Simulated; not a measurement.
# Energy of NaCoO₂ along an even scaling of the cell

System: NaCoO₂ (R-3m, 4 atoms in the cell).
Method: Kohn-Sham DFT of a periodic cell, LDA, all-electron LAPW, scalar-relativistic, spin-polarised.

The 7 runs differ only in the geometry, by an even scaling of the cell at fixed fractional positions. The structure derives from a Materials Project entry.

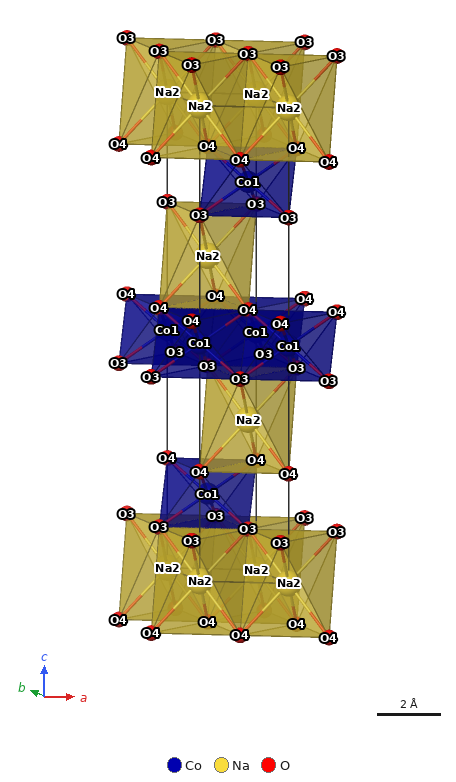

Figure 1. The structure of run 4 (polyhedral view of the cell 3 times as large as that of the calculation, set on its symmetry axes, seen slightly off an axis; polyhedra are completed across the faces of the cell; atoms are numbered from 1 in the order of the input).

## Input of run 4
```yaml
crystal:
  lattice:
    - [1.4406845822, 0.8317796313, 5.146655142]
    - [-1.4406845822, 0.8317796313, 5.146655142]
    - [0.0, -1.6635592627, 5.146655142]
  atoms:
    - { symbol: Co, position: [0.5, 0.5, 0.5], spin: 2.0 }
    - { symbol: Na, position: [0.0, 0.0, 0.0] }
    - { symbol: O, position: [0.76940706, 0.76940706, 0.76940706] }
    - { symbol: O, position: [0.23059294, 0.23059294, 0.23059294] }
kpoints:
  mp_grid: { grid: [11, 11, 11] }
scf:
  occupations: { method: fermi_dirac, width: 0.05 }
hamiltonian:
  xc: lda
  pseudopotentials: { kind: all_electron, lapw: { basis_error: 0.002 } }
magnetization:
  spin_polarized: true
output:
  forces: true
  stress: true
  eigenvalues: true
```

Command:
```bash
dft run input.yaml --threads 4 --pin off --max-ram 12288MiB --backend cpu --events-out ev --progress --plain --runs-dir out
```

Lattice vectors (Å) and fractional positions of run 4:
```
   1.440685    0.831780    5.146655
  -1.440685    0.831780    5.146655
   0.000000   -1.663559    5.146655
Co  0.500000  0.500000  0.500000
Na  0.000000  0.000000  0.000000
O   0.769407  0.769407  0.769407
O   0.230593  0.230593  0.230593
```

Run 5 differs from it as follows:
```diff
-    - [1.4406845822, 0.8317796313, 5.146655142]
-    - [-1.4406845822, 0.8317796313, 5.146655142]
-    - [0.0, -1.6635592627, 5.146655142]
+    - [1.4502258178, 0.8372882662, 5.1807399442]
+    - [-1.4502258178, 0.8372882662, 5.1807399442]
+    - [0.0, -1.6745765325, 5.1807399442]
```

## Results, with one run withheld

```csv
run,volume per atom (Å³),"free energy per atom, from the lowest run given (meV)",pressure (GPa),gap on the mesh (eV)
1,8.696,1.51,3.64,0.90
2,8.881,0.00,−0.92,0.86
3,9.066,3.46,−4.99,0.81
4,9.251,11.35,−8.60,0.77
5,9.436,?,?,?
6,9.621,38.52,−14.68,0.70
7,9.806,56.98,−17.22,0.67
```

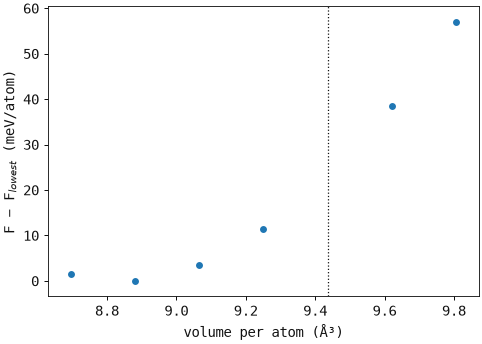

Figure 2. Free energy per atom of the runs given; the dotted line marks run 5.

Fit the runs given and predict run 5.

A cubic polynomial in V^(−2/3) (the Birch–Murnaghan form), fitted to the 6 runs given, misses them by under 0.01 meV per atom. With x = V^(−2/3) − 0.22765 Å⁻², it reads F = 9.0792 − 2943.9 x + 2.338e+05 x² + 2.9267e+05 x³ (meV per atom). At run 5 it gives 23.18 meV per atom, and the run itself gives 23.18. The slope of the fit gives a pressure −dF/dV of −11.82 GPa there, and the run prints −11.82 GPa. The fit has its minimum at 8.842 Å³ per atom, where V d²F/dV² gives 211 GPa. Cell shape and fractional positions are held, so this is the stiffness under even scaling; the relaxed bulk modulus wasn't computed. The gap on the mesh goes, without turning, from 0.90 eV in run 1 to 0.67 eV in run 7; run 5 has 0.74 eV. These are gaps of this functional on this mesh, which can miss the band edges; they aren't the measured gap.

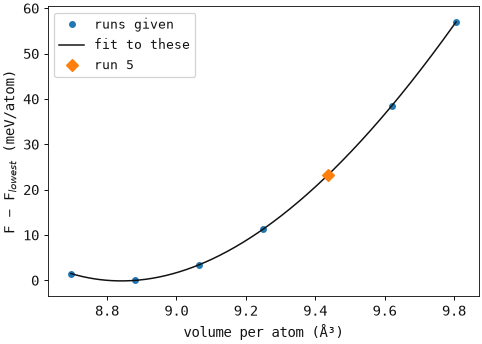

Figure 3. The fit and the withheld run.

## Output, shortened to warnings, some set-up lines, iterations and results (run 5)
```
WARN: the starting moments were not kept: the SCF closed with an absolute magnetisation of 6.7e-7 μB, where they sum to 2 μB in size (1 site). That is at most 0.1 of that sum. Measured as dr2_m measures the in/out step, that magnetisation stands 2.5e-14 eV from none, at or under the dr2_threshold of 1.0e-7 eV: it is no larger than a step whose dr2_m would equal this threshold. The system may hold …
Basis set: ecut = 403.5985487104318 eV, 689 PW (Γ), FFT grids on a1−a3, a2−a3, a3, exchange–correlation at level 2
Symmetry: 12 space group operations
k-points: 146 of 1331
Initial density: superposition of atomic densities (chi_scale 0.1, normalization cell, long waves kept (reshape's long-wave potential 0.16 eV rms))
[...]
SCF iter   1: F=—  HF=-46328.955948 eV  |F-HF|=—  |Δ(HF+E_count)|=         —  Δρ=8.36e-2 (↑8.36e-2 ↓6.70e-2)  dr2=2.99e0  dr2_m=1.34e0  M=0.002 μB ∫|m|=0.187 μB  β_m=0.30  …
SCF iter   2: F=—  HF=-46327.869313 eV  |F-HF|=—  |Δ(HF+E_count)|=    1.09e0  Δρ=5.23e-2 (↑3.84e-2 ↓5.23e-2)  dr2=3.81e-1  dr2_m=6.74e-1  M=0.000 μB ∫|m|=0.145 μB  β_m=0.48  …
SCF iter   3: F=—  HF=-46328.246736 eV  |F-HF|=—  |Δ(HF+E_count)|=   3.77e-1  Δρ=4.75e-2 (↑4.75e-2 ↓2.43e-2)  dr2=2.08e0  dr2_m=1.12e-1  M=0.000 μB ∫|m|=0.069 μB  β_m=0.43  …
SCF iter   4: F=—  HF=-46327.677675 eV  |F-HF|=—  |Δ(HF+E_count)|=   5.69e-1  Δρ=4.02e-3 (↑2.33e-3 ↓4.02e-3)  dr2=4.86e-3  dr2_m=2.72e-3  M=0.000 μB ∫|m|=0.029 μB  β_m=0.41  …
SCF iter   5: F=—  HF=-46327.671631 eV  |F-HF|=—  |Δ(HF+E_count)|=         —  Δρ=1.16e-3 (↑1.02e-3 ↓1.16e-3)  dr2=1.40e-3  dr2_m=1.79e-4  M=0.000 μB ∫|m|=0.015 μB  β_m=0.63  …
SCF iter   6: F=—  HF=-46327.671002 eV  |F-HF|=—  |Δ(HF+E_count)|=   6.29e-4  Δρ=4.21e-4 (↑1.78e-4 ↓4.21e-4)  dr2=1.06e-4  dr2_m=1.58e-5  M=0.000 μB ∫|m|=0.005 μB  β_m=0.70  …
SCF iter   7: F=—  HF=-46327.670996 eV  |F-HF|=—  |Δ(HF+E_count)|=   6.31e-6  Δρ=8.04e-5 (↑7.21e-5 ↓8.04e-5)  dr2=5.25e-7  dr2_m=1.91e-6  M=0.000 μB ∫|m|=0.002 μB  β_m=0.77  …
SCF iter   8: F=—  HF=-46327.670998 eV  |F-HF|=—  |Δ(HF+E_count)|=   2.56e-6  Δρ=2.38e-5 (↑2.38e-5 ↓1.08e-5)  dr2=9.08e-7  dr2_m=4.26e-8  M=-0.000 μB ∫|m|=0.000 μB  β_m=0.74  …
SCF iter   9: F=—  HF=-46327.670998 eV  |F-HF|=—  |Δ(HF+E_count)|=   4.93e-7  Δρ=4.93e-6 (↑3.86e-6 ↓4.93e-6)  dr2=3.48e-8  dr2_m=4.44e-9  M=-0.000 μB ∫|m|=0.000 μB  β_m=0.77  …
SCF iter  10: F=—  HF=-46327.670998 eV  |F-HF|=—  |Δ(HF+E_count)|=   1.09e-8  Δρ=1.13e-6 (↑7.22e-7 ↓1.13e-6)  dr2=7.80e-10  dr2_m=2.41e-10  M=-0.000 μB ∫|m|=0.000 μB  …
SCF iter  11: F=—  HF=-46327.670998 eV  |F-HF|=—  |Δ(HF+E_count)|=  9.68e-10  Δρ=4.22e-7 (↑4.22e-7 ↓2.40e-7)  dr2=2.47e-10  dr2_m=5.73e-12  M=-0.000 μB ∫|m|=0.000 μB  …
SCF iter  12: F=-46327.670998 eV  HF=-46327.670998 eV  |F-HF|=2.18e-11  |Δ(HF+E_count)|=  2.91e-11  Δρ=5.27e-8 (↑5.27e-8 ↓4.75e-8)  dr2=2.17e-12  dr2_m=2.88e-13  M=0.000 μB …
SCF 1 converged in 12 iterations: F = -46327.670998 eV  dr2 = 2.17e-12
WARN: the starting moments were not kept: the SCF closed with an absolute magnetisation of 6.7e-7 μB, where they sum to 2 μB in size (1 site). That is at most 0.1 of that sum. Measured as dr2_m measures the in/out step, that magnetisation stands 2.5e-14 eV from none, at or under the dr2_threshold …
SCF converged after 12 iterations
Magnetization: 0.0000 μB (21.0000 up, 21.0000 down)
Absolute magnetization: 0.0000 μB (∫|ρ↑−ρ↓|)
Spin contamination: 0.0000 ħ² per cell (⟨S²⟩ above its minimum at these occupations)
Per-site moments (μB) at R_I (Å): [(1.100108377727338e-7, 1.0710983111783496), (5.247841272648657e-9, 1.0710983111783496), (-9.462646266555907e-8, 0.8760432757104865), (-9.462646266555907e-8, 0.8760432757104865)]
Free energy (F): -46327.670998 eV
Harris-Foulkes:  -46327.670998 eV  (|F-HF|=2.18e-11)
Internal energy: -46327.670959 eV  (E = F + TS)
E sigma→0 (E₀):  -46327.670978 eV
Entropy (-TS):   -0.000039 eV (-0.010 meV/atom)
Fermi energy:    10.877800 eV
--- Per-component energies (eV) ---
  E_band       = -2479.491499
  E_kinetic    = 46848.432207
  E_xc         = -2370.672376
  E_electrostatic = -90805.430790  (all electrons and nuclei)
  E_smearing   = -0.000039  (= −TS)
  E_closure    = 0.000000  (closes the sum)
[...]
```

The program warns: some starting moments were not kept. Semilocal DFT without U tends to delocalise the d electrons of such compounds and to underestimate the gap.

Timing: 7 timed runs behind this (LDA single point; inputs of 4 atoms) needed 59 to 71 s of wall time each (median 65 s), on 4 threads of AMD EPYC 7R43 (Zen 3). The hosts were shared with other jobs. The program was a development build.
